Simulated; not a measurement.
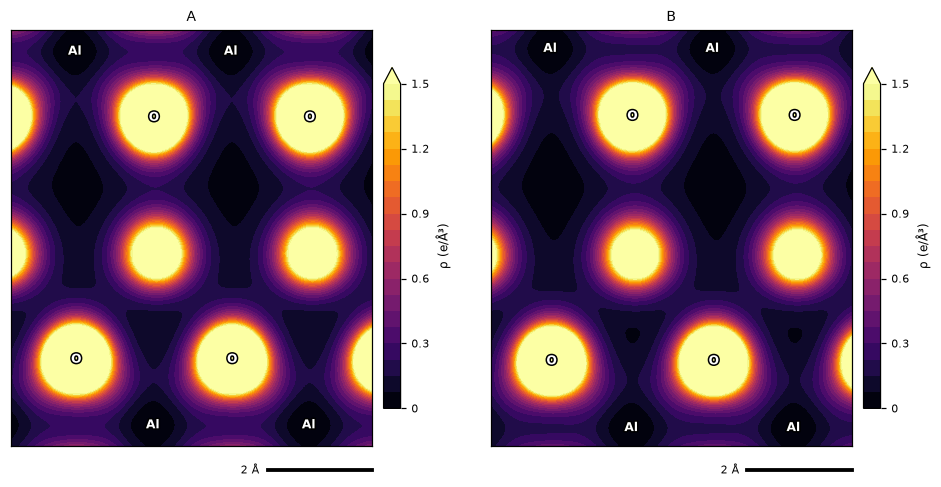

Al2O3. The valence pseudo-density of two cells that differ in size and shape, on the (111) plane of each (indices in the axes of the calculation cell), at one length scale and on one colour scale: B has 9.6 Å³ an atom and A 8.8.

Level of theory: DFT LDA, scalar-relativistic, plane waves, PAW.

### What does the compression do to the bonding and the properties?

From the larger cell to the smaller, one Al–O contact goes from 1.98 to 1.93 Å, and the density at its midpoint from 0.52 to 0.58 e/Å³; the pressure goes from −16 to 0.3 GPa; the Kohn–Sham gap goes from 3.5 eV to 4.3 eV.

PAW datasets: the set soft_1.

Run times: of two timed runs behind this (LDA single point; inputs of 5 atoms), the shorter took 99 s of wall time and the longer 1.7 min, on one thread of Arm Neoverse N1. The hosts were shared, and the program was a development build.
